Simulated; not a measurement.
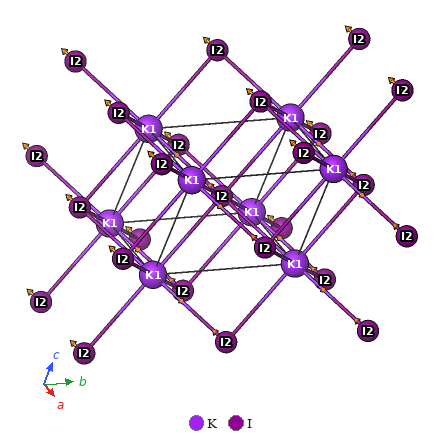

The system is KI (Fm-3m, No. 225; 2 atoms in the cell); the picture shows the reference structure; orange arrows give the pattern of the mode. The energy is mapped over a normal mode and a strain (zone-centre modes of the 2-atom cell of this scan) (x, y and z along the cube axes). The first coordinate is: amplitude of mode 6 (89 cm⁻¹), largest displacement in the unstrained cell; the second: equal normal strain along x and y. Nothing is relaxed (the pattern is fixed in fractional coordinates). Grid: 11 × 7 points; 42 points were computed and 35 follow by symmetry. Points are written as (first, second). Energies: eV per cell, counted from the lowest grid point. All numbers below come from DFT PBE, scalar-relativistic, plane waves, PAW. Settings: cutoff 420 eV, k-mesh 6×6×6, gaussian smearing 0.05 eV, no spin polarisation.

Its coordinates:

```
CELL_PARAMETERS angstrom
0.00000 3.58733 3.58733
3.58733 0.00000 3.58733
3.58733 3.58733 0.00000
ATOMIC_POSITIONS crystal
K 0.00000 0.00000 0.00000
I 0.50000 0.50000 0.50000
```

The input of one point:

```yaml
crystal:
  lattice:
    - [0.0, 3.5873258652, 3.5873258652]
    - [3.5873258652, 0.0, 3.5873258652]
    - [3.5873258652, 3.5873258652, 0.0]
  atoms:
    - { symbol: K, position: [0.0, 0.0, 0.0] }
    - { symbol: I, position: [0.5, 0.5, 0.5] }
basis:
  ecutwfc: 420
kpoints:
  mp_grid: { grid: [6, 6, 6] }
hamiltonian:
  xc: pbe
scf:
  occupations: { method: gaussian, width: 0.05 }
output:
  forces: true
  stress: true
  eigenvalues: true
```

Range: amplitude of mode 6 (89 cm⁻¹), largest displacement in the unstrained cell from −0.638 to 0.638 Å; equal normal strain along x and y from −4.00 to 4.00 %.

Predict the map.

The lowest grid point is at (0.000 Å, 0.00 %). No other kind of well shows on this grid. The highest grid point, (−0.638 Å, 4.00 %), lies 0.69 eV above the lowest. The gap on the k-mesh is 3.9 eV at the lowest point and runs from 3.7 to 4.1 eV over the map.

| second ↓, first → | −0.638 | −0.510 | −0.383 | −0.255 | −0.128 | 0.000 | 0.128 | 0.255 | 0.383 | 0.510 | 0.638 |
| --- | --- | --- | --- | --- | --- | --- | --- | --- | --- | --- | --- |
| 4.00 | 0.69 | 0.36 | 0.17 | 0.08 | 0.03 | 0.02 | 0.03 | 0.08 | 0.17 | 0.36 | 0.69 |
| 2.67 | 0.67 | 0.35 | 0.16 | 0.07 | 0.02 | 0.01 | 0.02 | 0.07 | 0.16 | 0.35 | 0.67 |
| 1.33 | 0.66 | 0.34 | 0.15 | 0.06 | 0.01 | 0.00 | 0.01 | 0.06 | 0.15 | 0.34 | 0.66 |
| 0.00 | 0.66 | 0.33 | 0.15 | 0.06 | 0.01 | 0.00 | 0.01 | 0.06 | 0.15 | 0.33 | 0.66 |
| −1.33 | 0.65 | 0.33 | 0.15 | 0.06 | 0.02 | 0.00 | 0.02 | 0.06 | 0.15 | 0.33 | 0.65 |
| −2.67 | 0.65 | 0.33 | 0.16 | 0.07 | 0.03 | 0.01 | 0.03 | 0.07 | 0.16 | 0.33 | 0.65 |
| −4.00 | 0.66 | 0.34 | 0.17 | 0.08 | 0.04 | 0.03 | 0.04 | 0.08 | 0.17 | 0.34 | 0.66 |

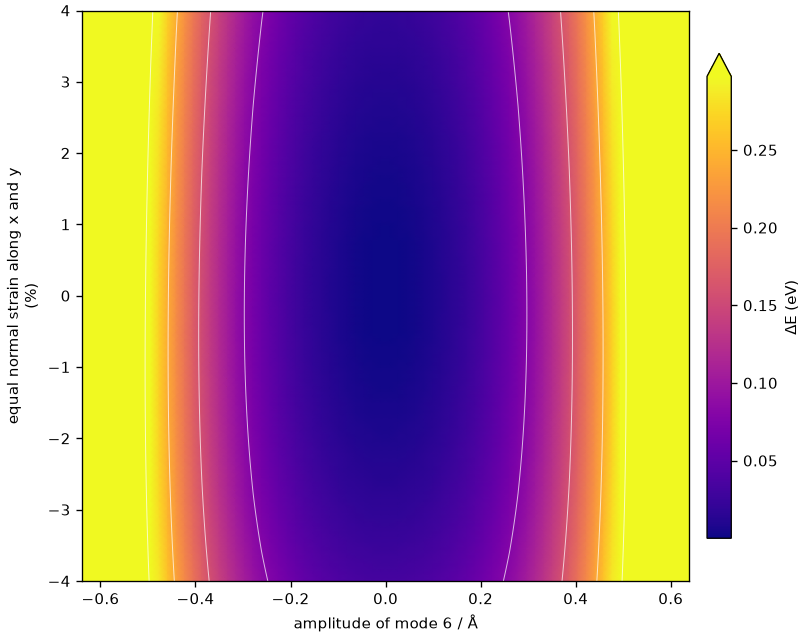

In the figure: a smooth colour map with a few white contour lines, one colour for all values above the top of the scale. Between grid points the surface is interpolated.

Each point was launched as `dft run input.yaml --threads 1 --pin off --max-ram 2048MiB --backend cpu --events-out ev --progress --plain --runs-dir out`. The whole map (42 points run) took 85 s on 1 thread of Intel(R) Xeon(R) 6975P-C (Granite Rapids), on a shared host.
